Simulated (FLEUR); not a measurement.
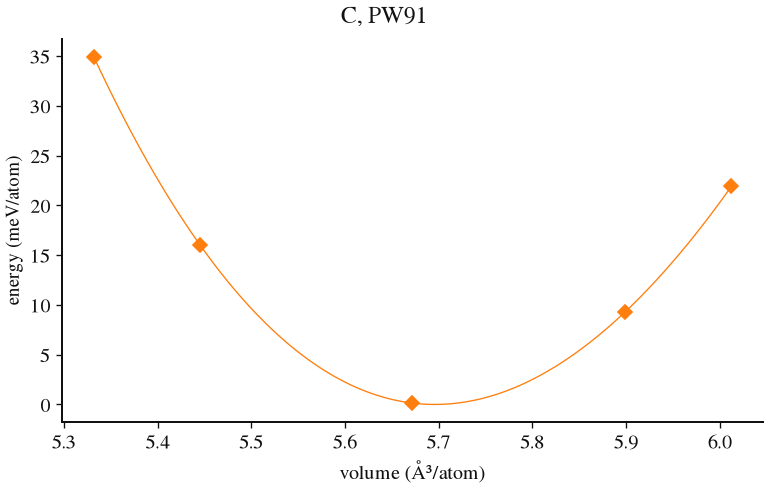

The plot gives the computed energy against volume for C, space group P6_3/mmc (No. 194).

Starting cell:
```
C
1.0
     2.52210    0.00000    0.00000
    -1.26105    2.18420    0.00000
     0.00000    0.00000   12.35570
C
12
Direct
  0.66667 0.33333 0.35417
  0.33333 0.66667 0.85417
  0.66667 0.33333 0.14583
  0.33333 0.66667 0.64583
  0.66667 0.33333 0.47917
  0.33333 0.66667 0.97917
  0.66667 0.33333 0.02083
  0.33333 0.66667 0.52083
  0.00000 0.00000 0.81250
  0.00000 0.00000 0.31250
  0.00000 0.00000 0.68750
  0.00000 0.00000 0.18750
```

Method: all-electron LAPW DFT, no spin polarisation; energies at scaled volumes of the given cell, shape and fractions fixed, counted from the fit's minimum, third-order Birch-Murnaghan fit (FLEUR MaX-R8.1 (later development tree)). Level: PW91.

k mesh 12×12×3; occupations Fermi–Dirac; smearing width 0.05 eV; potentials all electron; program settings basis FLAPW, kmax 5.5 1/bohr.

This calculation gives: equilibrium volume 5.70 Å³/atom and bulk modulus 434 GPa.

Now the level changes from PW91 to LDA. Predict the effect.

The equilibrium volume falls from 5.70 to 5.51 Å³/atom (−3.3 %) and the bulk modulus rises from 434 to 468 GPa (+7.8 %). As usual, the local density approximation binds more tightly than this gradient-corrected functional.

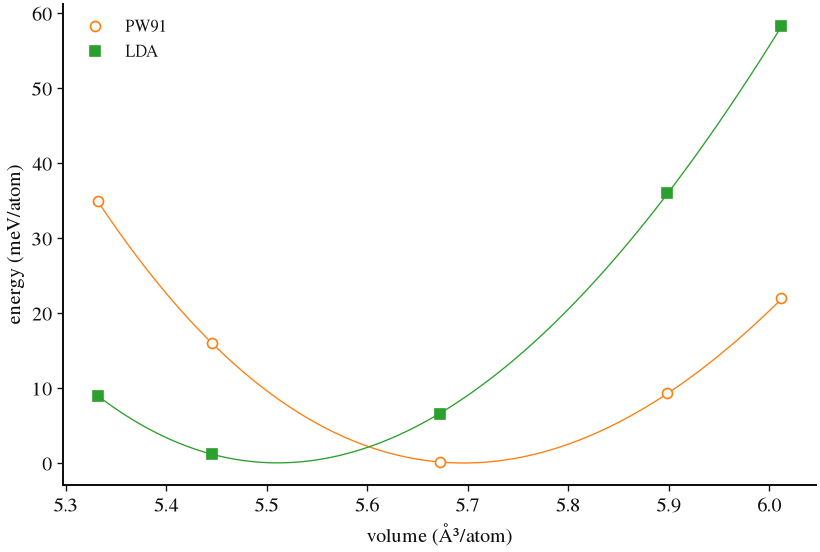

The two results together.

For both, limits of the calculation: shape and atomic fractions are frozen while scaling, which makes layered, chain and framework solids too stiff.

V0 and the bulk modulus come from third-order Birch–Murnaghan fits.
